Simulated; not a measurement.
Structure data:

```yaml
crystal:
  lattice:
    - [5.13534, 0.00000, 0.00000]
    - [-2.56767, 4.44734, 0.00000]
    - [0.00000, 0.00000, 14.23534]
  atoms:
    - { symbol: Ti, position: [0.66173, 0.66127, 0.75553] }
    - { symbol: Ti, position: [0.66221, 0.66213, 0.42154] }
    - { symbol: Ti, position: [0.66720, 0.99474, 0.91147] }
    - { symbol: Ti, position: [0.66720, 0.67246, 0.08853] }
    - { symbol: Ti, position: [0.33787, 0.33779, 0.57846] }
    - { symbol: Ti, position: [0.66221, 0.00008, 0.57846] }
    - { symbol: Ti, position: [0.33787, 0.00008, 0.42154] }
    - { symbol: Ti, position: [0.99954, 0.66127, 0.24447] }
    - { symbol: Ti, position: [0.00526, 0.67246, 0.91147] }
    - { symbol: Ti, position: [0.99954, 0.33827, 0.75553] }
    - { symbol: Ti, position: [0.33873, 0.00046, 0.75553] }
    - { symbol: Ti, position: [0.00526, 0.33280, 0.08853] }
    - { symbol: Ti, position: [0.66173, 0.00046, 0.24447] }
    - { symbol: Ti, position: [0.99992, 0.33779, 0.42154] }
    - { symbol: Ti, position: [0.99992, 0.66213, 0.57846] }
    - { symbol: Ti, position: [0.33873, 0.33827, 0.24447] }
    - { symbol: Ti, position: [0.32754, 0.99474, 0.08853] }
    - { symbol: Ti, position: [0.32754, 0.33280, 0.91147] }
    - { symbol: O, position: [0.33333, 0.66667, 0.66679] }
    - { symbol: O, position: [0.66667, 0.33333, 0.33306] }
    - { symbol: O, position: [0.66667, 0.33333, 0.66694] }
    - { symbol: O, position: [0.33333, 0.66667, 0.33321] }
    - { symbol: O, position: [0.00000, 0.00000, 0.00000] }
    - { symbol: O, position: [0.33333, 0.66667, 0.00000] }
```

> Before looking at a picture, describe the arrangement of atoms.

Its composition is Ti$_{3}$O. The structure has P312 (No. 149) symmetry and a primitive hexagonal lattice. With Z = 6, the cell contains 18 Ti, 6 O. Numbers of contacts at bonding distance: Ti 14 and O 6.

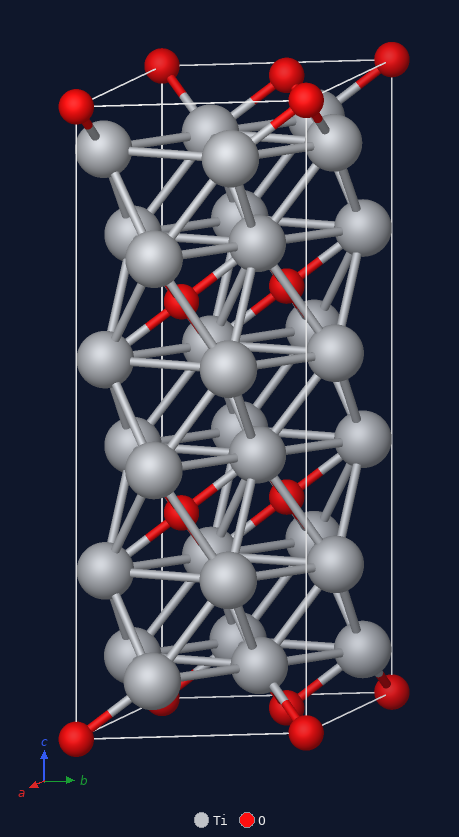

Drawn in the ball-and-stick manner and seen slightly off an axis. One conventional unit cell is framed, with atoms on its boundary repeated.

Its origin is a structure listed in the Materials Project. Earlier steps of the study, as a rule a relaxation of our own, may have changed the cell and positions, so they can lie some per cent off the listed ones. It went into a calculation with the program.

A run of the r2SCAN single point behind this (24 atoms in its input) took 2.4 min of wall time on 4 threads of Intel Xeon Platinum 8488C (Sapphire Rapids), with a peak memory of 4.1 GiB. Launch command: `dft run input.yaml --threads 4 --pin off --max-ram 10240MiB --backend cpu --events-out ev --progress --plain --runs-dir out`. The host was shared with other jobs. The program was a development build.
